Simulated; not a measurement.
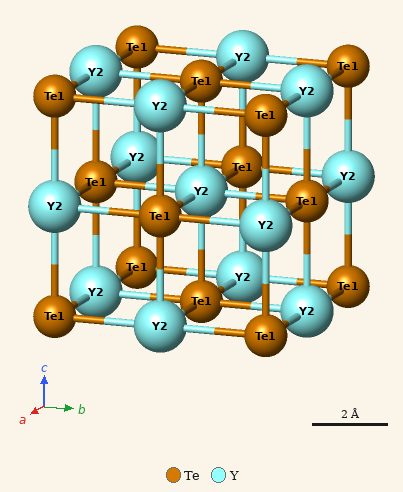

**Figure 1.** The input geometry of run A (ball-and-stick view of the cell 4 times as large as that of the calculation, set on its symmetry axes, seen slightly off an axis; atoms are numbered from 1 in the order of the input). An atom can appear more than once, as a periodic image.

**Two runs on YTe**

System: YTe (2 atoms in the cell).
Method of run A: Kohn-Sham DFT of a periodic cell, r2SCAN, built-in PAW, no spin polarisation.

The structure derives from an entry of the Crystallography Open Database. Text and figures count atoms from 1; the logs count them from 0 in places.

Input file, run A:
```yaml
crystal:
  lattice:
    - [0.0, 3.04, 3.04]
    - [3.04, 0.0, 3.04]
    - [3.04, 3.04, 0.0]
  atoms:
    - { symbol: Te, position: [0.0, 0.0, 0.0] }
    - { symbol: "Y", position: [0.5, 0.5, 0.5] }
hamiltonian:
  xc: r2scan
  pseudopotentials: { kind: paw }
kpoints:
  mp_grid: { grid: [8, 8, 8] }
scf:
  occupations: { method: fermi_dirac, width: 0.05 }
output:
  forces: true
  stress: true
  eigenvalues: true
  write_density: true
  write_potential: true
  elf: true
  volumetric_format: npy
relax:
  f_tol: 0.01
  max_steps: 40
  cell: { stress_tol: 0.05 }
```

Launched with:
```bash
dft run input.yaml --threads 2 --pin off --max-ram 5632MiB --backend cpu --events-out ev --progress --plain --runs-dir out
```

Hardware: 2 threads of Arm Neoverse V1, 24 GiB of memory available, shared host.

Output, shortened to warnings, some set-up lines, iterations and results (run A):
```
Basis set: ecut = 500 eV, 1411 PW (Γ), exchange–correlation on 128×128×128 points (64 copies of the dense FFT grid, shifted against one another)
Symmetry: 48 space group operations
k-points: 29 of 512
Initial density: superposition of atomic densities (neutral atoms: chi_scale 0, normalization atom), corrected by the library's trained network
[...]
SCF iter   1: F=—  HF=-10857.534407 eV  |F-HF|=—  |Δ(HF+E_count)|=         —  Δρ=4.38e-3  dr2=1.42e-2  dr2_τ=4.37e-3  ethr=1.77e-3  ⟨swp⟩=6.3  Hψ=6169  notcnv=0  defer=5
SCF iter   2: F=—  HF=-10857.585397 eV  |F-HF|=—  |Δ(HF+E_count)|=   5.10e-2  Δρ=3.18e-3  dr2=8.80e-3  dr2_τ=6.54e-5  ethr=5.26e-5  ⟨swp⟩=2.0  Hψ=1267  notcnv=0  defer=63
SCF iter   3: F=—  HF=-10857.583696 eV  |F-HF|=—  |Δ(HF+E_count)|=   1.70e-3  Δρ=6.77e-4  dr2=1.21e-4  dr2_τ=7.62e-5  ethr=3.26e-5  ⟨swp⟩=2.2  Hψ=986  notcnv=0  defer=63
SCF iter   4: F=—  HF=-10857.583956 eV  |F-HF|=—  |Δ(HF+E_count)|=   2.59e-4  Δρ=2.87e-4  dr2=3.02e-5  dr2_τ=1.47e-6  ethr=4.48e-7  ⟨swp⟩=2.0  Hψ=947  notcnv=0  defer=63
SCF iter   5: F=—  HF=-10857.583980 eV  |F-HF|=—  |Δ(HF+E_count)|=   2.44e-5  Δρ=9.58e-5  dr2=4.78e-6  dr2_τ=1.18e-7  ethr=1.12e-7  ⟨swp⟩=2.1  Hψ=721  notcnv=0  defer=63
[... 31 lines ...]
SCF iter   4: F=—  HF=-10857.606490 eV  |F-HF|=—  |Δ(HF+E_count)|=   6.92e-9  Δρ=1.50e-6  dr2=1.37e-9  dr2_τ=8.22e-11  ethr=3.19e-11  ⟨swp⟩=2.0  Hψ=857  notcnv=0
SCF iter   5: F=—  HF=-10857.606490 eV  |F-HF|=—  |Δ(HF+E_count)|=   1.53e-9  Δρ=2.95e-7  dr2=3.48e-11  dr2_τ=6.98e-12  ethr=5.07e-12  ⟨swp⟩=2.0  Hψ=779  notcnv=0
SCF iter   6: F=-10857.606490 eV  HF=-10857.606490 eV  |F-HF|=5.46e-12  |Δ(HF+E_count)|=  8.91e-11  Δρ=8.11e-8  dr2=2.31e-12  dr2_τ=2.86e-13  ethr=1.00e-12  ⟨swp⟩=6.9  …
SCF 5 converged in 6 iterations: F = -10857.606490 eV  dr2 = 2.31e-12
relax step   5: F+E_penalty+E_count = -10857.60648967 eV  Δ(F+E_penalty+E_count) = -4.423e-4 eV  max|allowed force component| = 1.170e-29 eV/Å  Δτ_max = 0.0000 Å  P = +0.017 …
basis re-selected at this cell: Δ(F+E_penalty+E_count) = -4.423e-4 eV, ΔP = +0.003 GPa vs the last step (what re-selecting the basis moved, of the pressure what is left beyond the Pulay correction that the steps carried, after the strain that the cell walked since its last selection, with what the …
SCF converged after 6 iterations
Free energy (F): -10857.606490 eV
Harris-Foulkes:  -10857.606490 eV  (|F-HF|=5.46e-12)
Internal energy: -10857.592110 eV  (E = F + TS)
E sigma→0 (E₀):  -10857.599300 eV
Entropy (-TS):   -0.014380 eV (-7.190 meV/atom)
Fermi energy:    12.093014 eV
--- Per-component energies (eV) ---
  E_band       = -359.883787
  E_kinetic    = 487.151257
  E_local      = -1782.226332  (includes V_loc(G=0)·N_el)
  E_nonlocal   = -260.099865
  E_hartree    = 977.304128
  E_xc         = -284.699685
  E_vxc        = -335.338305  (∫ρ·V_xc dr)
  E_paw        = -7529.095217  (= ΣΔE_a)
  E_vpaw       = -442.673181  (= ΣTr[D̂ρ^β])
  E_aug_tail   = -0.000036  (compensation charges beyond the density's cutoff)
  E_vtau       = 18.694433  (kinetic-family band-sum trace: ∫τ·v_τ [+ j·A + Jᵃ·Aᵃ] dr)
  E_ewald      = -2466.057262
  E_core_change = 0.130902  (= ΣΔE_core)
  E_smearing   = -0.014380  (= −TS)
  E_closure    = 0.000000  (closes the sum)
  Σ components = -10857.606490   (vs F -10857.606490, Δ=0.00e0)
--- Forces (eV/Å), atoms counted from 1 ---
  atom   1  Te    -0.00000000     0.00000000     0.00000000
  atom   2  Y      0.00000000     0.00000000    -0.00000000
  max |Σ_I F_I| component: 2.29e-29 eV/Å
--- Stress (GPa, compression-positive) ---
        0.017451      -0.000000      -0.000000
       -0.000000       0.017451      -0.000000
       -0.000000      -0.000000       0.017451
  P = ⅓ Tr σ = 0.0175 GPa (0.175 kbar)
--- Relaxed structure (4 steps of the walk, 4 accepted, 1 SCFs on fresh bases) ---
  F+E_penalty+E_count = -10857.60648967 eV   max|allowed force component| = 1.170e-29 eV/Å   (the final SCF, on the basis selected at the relaxed cell)
  cell:  # Å, volume = 58.6174 Å³
    - [3.0572232197373535e-34, 3.0831794706834583, 3.0831794706834583]
    - [3.0831794706834583, -3.3815052183656817e-34, 3.0831794706834583]
    - [3.0831794706834583, 3.0831794706834583, -8.476877251261272e-34]
  atoms:
    - { symbol: Te, position: [-1.0558826449490519e-33, 6.757648927673678e-34, 5.912942811714112e-34] }
[...]
```

For run B the input was changed thus:
```diff
+  dispersion: d3bj
```

Predict how the results change.

The total energies belong to different models, so their difference says nothing on which is more stable or more accurate. The volume per atom goes from 29.31 to 28.81 Å³. The SCF takes 29 iterations over all geometry steps against 31.

Output, shortened to warnings, some set-up lines, iterations and results (run B):
```
Warning: the engine holds no damping parameters fitted to this dispersion correction and functional, so the run takes those fitted to r2scan beside the three-body term, which d3bj leaves out (hamiltonian.dispersion, under Limitations)
Basis set: ecut = 500 eV, 1411 PW (Γ), exchange–correlation on 128×128×128 points (64 copies of the dense FFT grid, shifted against one another)
Symmetry: 48 space group operations
k-points: 29 of 512
Initial density: superposition of atomic densities (neutral atoms: chi_scale 0, normalization atom), corrected by the library's trained network
[...]
SCF iter   1: F=—  HF=-10857.965716 eV  |F-HF|=—  |Δ(HF+E_count)|=         —  Δρ=4.38e-3  dr2=1.42e-2  dr2_τ=4.37e-3  ethr=1.77e-3  ⟨swp⟩=6.3  Hψ=6169  notcnv=0  defer=5
SCF iter   2: F=—  HF=-10858.016706 eV  |F-HF|=—  |Δ(HF+E_count)|=   5.10e-2  Δρ=3.18e-3  dr2=8.80e-3  dr2_τ=6.54e-5  ethr=5.26e-5  ⟨swp⟩=2.0  Hψ=1267  notcnv=0  defer=63
SCF iter   3: F=—  HF=-10858.015005 eV  |F-HF|=—  |Δ(HF+E_count)|=   1.70e-3  Δρ=6.77e-4  dr2=1.21e-4  dr2_τ=7.62e-5  ethr=3.26e-5  ⟨swp⟩=2.2  Hψ=986  notcnv=0  defer=63
SCF iter   4: F=—  HF=-10858.015265 eV  |F-HF|=—  |Δ(HF+E_count)|=   2.59e-4  Δρ=2.87e-4  dr2=3.02e-5  dr2_τ=1.47e-6  ethr=4.48e-7  ⟨swp⟩=2.0  Hψ=947  notcnv=0  defer=63
SCF iter   5: F=—  HF=-10858.015289 eV  |F-HF|=—  |Δ(HF+E_count)|=   2.44e-5  Δρ=9.58e-5  dr2=4.78e-6  dr2_τ=1.18e-7  ethr=1.12e-7  ⟨swp⟩=2.1  Hψ=721  notcnv=0  defer=63
[... 29 lines ...]
SCF iter   3: F=—  HF=-10858.023160 eV  |F-HF|=—  |Δ(HF+E_count)|=   4.30e-7  Δρ=1.83e-6  dr2=4.67e-10  dr2_τ=2.79e-10  ethr=7.55e-11  ⟨swp⟩=2.0  Hψ=1036  notcnv=0
SCF iter   4: F=—  HF=-10858.023160 eV  |F-HF|=—  |Δ(HF+E_count)|=   1.44e-9  Δρ=3.47e-7  dr2=8.25e-11  dr2_τ=5.57e-12  ethr=1.73e-12  ⟨swp⟩=2.0  Hψ=1041  notcnv=0
SCF iter   5: F=-10858.023160 eV  HF=-10858.023160 eV  |F-HF|=1.46e-11  |Δ(HF+E_count)|=  1.46e-10  Δρ=8.57e-8  dr2=4.27e-12  dr2_τ=7.69e-13  ethr=1.00e-12  ⟨swp⟩=7.0  …
SCF 5 converged in 5 iterations: F = -10858.023160 eV  dr2 = 4.27e-12
relax step   5: F+E_penalty+E_count = -10858.02315964 eV  Δ(F+E_penalty+E_count) = -2.574e-4 eV  max|allowed force component| = 4.838e-29 eV/Å  Δτ_max = 0.0000 Å  P = +0.005 …
basis re-selected at this cell: Δ(F+E_penalty+E_count) = -2.574e-4 eV, ΔP = +0.002 GPa vs the last step (what re-selecting the basis moved, of the pressure what is left beyond the Pulay correction that the steps carried, after the strain that the cell walked since its last selection, with what the …
SCF converged after 5 iterations
Free energy (F): -10858.023160 eV
Harris-Foulkes:  -10858.023160 eV  (|F-HF|=1.46e-11)
Internal energy: -10858.008832 eV  (E = F + TS)
E sigma→0 (E₀):  -10858.015996 eV
Entropy (-TS):   -0.014328 eV (-7.164 meV/atom)
Fermi energy:    12.324790 eV
--- Per-component energies (eV) ---
  E_band       = -353.495323
  E_kinetic    = 487.824369
  E_local      = -1760.586385  (includes V_loc(G=0)·N_el)
  E_nonlocal   = -260.041636
  E_hartree    = 969.521179
  E_xc         = -284.991498
  E_vxc        = -335.745736  (∫ρ·V_xc dr)
  E_paw        = -7529.114625  (= ΣΔE_a)
  E_vpaw       = -442.689663  (= ΣTr[D̂ρ^β])
  E_aug_tail   = -0.000034  (compensation charges beyond the density's cutoff)
  E_vtau       = 18.701456  (kinetic-family band-sum trace: ∫τ·v_τ [+ j·A + Jᵃ·Aᵃ] dr)
  E_ewald      = -2480.330675
  E_disp       = -0.420429  (pairwise vdW)
  E_core_change = 0.130902  (= ΣΔE_core)
  E_smearing   = -0.014328  (= −TS)
  E_closure    = 0.000000  (closes the sum)
  Σ components = -10858.023160   (vs F -10858.023160, Δ=0.00e0)
--- Forces (eV/Å), atoms counted from 1 ---
  atom   1  Te    -0.00000000    -0.00000000    -0.00000000
  atom   2  Y      0.00000000    -0.00000000    -0.00000000
  max |Σ_I F_I| component: 8.84e-29 eV/Å
--- Stress (GPa, compression-positive) ---
        0.004564       0.000000      -0.000000
        0.000000       0.004564       0.000000
       -0.000000       0.000000       0.004564
  P = ⅓ Tr σ = 0.0046 GPa (0.046 kbar)
--- Relaxed structure (4 steps of the walk, 4 accepted, 1 SCFs on fresh bases) ---
  F+E_penalty+E_count = -10858.02315964 eV   max|allowed force component| = 4.838e-29 eV/Å   (the final SCF, on the basis selected at the relaxed cell)
  cell:  # Å, volume = 57.6112 Å³
    - [7.643058049343385e-34, 3.0654368795857976, 3.0654368795857976]
    - [3.0654368795857976, 2.7180330618989474e-33, 3.0654368795857976]
    - [3.0654368795857976, 3.0654368795857976, 3.788061188807021e-33]
  atoms:
[...]
```

The two runs side by side:

```csv
quantity,run A,run B
outcome,converged,converged
free energy per atom (eV),−5428.8032,−5429.0116
"energy per atom, smearing taken to zero (eV)",−5428.7996,−5429.0080
gap on the mesh (eV),0.00,0.00
pressure (GPa),0.02,0.00
volume per atom (Å³),29.31,28.81
largest force (eV/Å),0.000,0.000
SCF iterations,31,29
irreducible k-points,29,29
wall time (shared host),21 s,19 s
```

For run B: Warnings: the dispersion correction has no parameters fitted for this combination and takes those fitted for r2SCAN with other terms.
